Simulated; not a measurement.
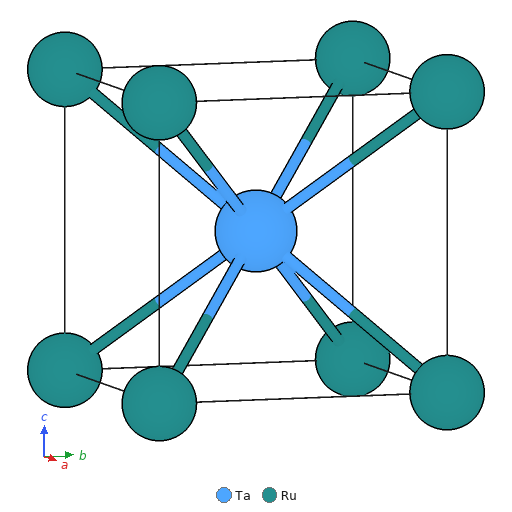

System: TaRu, space group Pm-3m (No. 221). The picture shows the cell.

Input of the run:
```
crystal:
  lattice:
    - [3.1420565858, 0.0, 0.0]
    - [0.0, 3.1420565858, 0.0]
    - [0.0, 0.0, 3.1420565858]
  atoms:
    - { symbol: Ta, position: [0.5, 0.5, 0.5] }
    - { symbol: Ru, position: [0.0, 0.0, 0.0] }
basis:
  ecutwfc: 420
kpoints:
  mp_grid: { grid: [16, 16, 16] }
hamiltonian:
  xc: pbesol
scf:
  occupations: { method: fermi_dirac, width: 0.15 }
output:
  eigenvalues: true
phonons:
  method: dfpt
  eigenvectors: true
  qmesh: [4, 4, 4]
  temperatures: { t_max: 1000, t_step: 100 }
  qpath:
    path:
      - [[0.0, 0.0, 0.0], [0.0, 0.5, 0.0], [0.5, 0.5, 0.0], [0.0, 0.0, 0.0], [0.5, 0.5, 0.5], [0.0, 0.5, 0.0]]
      - [[0.5, 0.5, 0.5], [0.5, 0.5, 0.0]]
    npoints: 8
```

Launched with:
```bash
dft run input.yaml --threads 2 --pin off --max-ram 6144MiB --backend cpu --events-out ev --progress --plain --runs-dir out
```

How it was computed, with an electronic-structure code: harmonic phonon frequencies at the irreducible points of a q mesh with atoms at rest in the given cell, q in fractions of the reciprocal cell vectors, no long-range term at q = 0, imaginary frequencies are negative, the first points where there are many; plane waves with PAW datasets. Level: PBEsol, no spin polarisation.

wave cutoff 420 eV; k mesh 16×16×16; occupations Fermi–Dirac; smearing width 0.15 eV; pressure 0 GPa; phonon method linear response; q mesh 4×4×4.

Describe the result: the phonon frequencies at several wave vectors (in fractions of the reciprocal vectors of the given cell).

Imaginary modes appear at (0 0.25 0.25), (0 0.25 −0.5), (0 −0.5 −0.5), (0.25 0.25 0.25) and (0.25 0.25 −0.5), the softest at 96.8i cm⁻¹, so the structure is dynamically unstable. The highest mode among the wave vectors computed lies at 181.9 cm⁻¹, at (0 −0.5 −0.5).

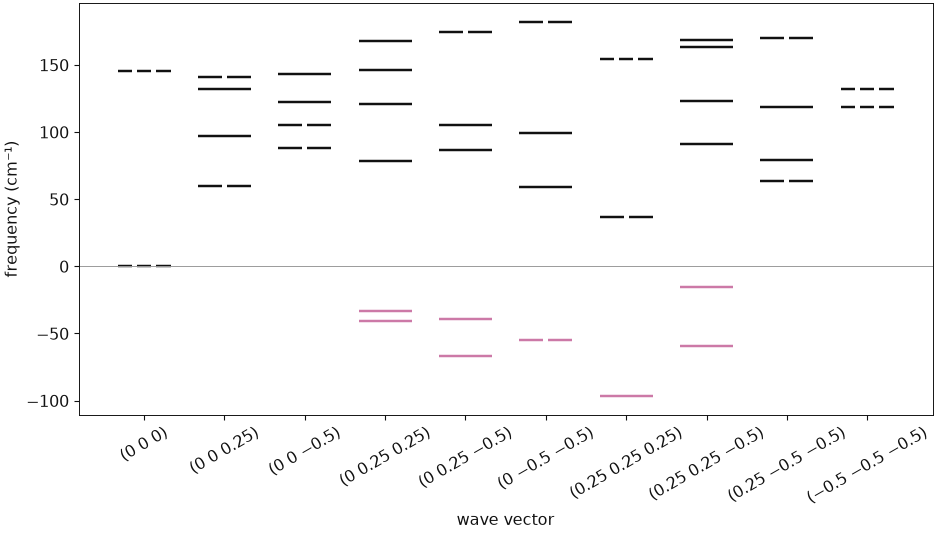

Imaginary frequencies are drawn as negative.

Keep in mind: metal sensitive to the k mesh; vibrations at or below zero.

Timing: a run of the PBEsol phonon calculation behind this needed 18 min of wall time on 2 threads of Intel Xeon Platinum 8375C (Ice Lake), with a peak memory of 3.4 GiB. The host was shared, so the time is rough. The program was a development build.
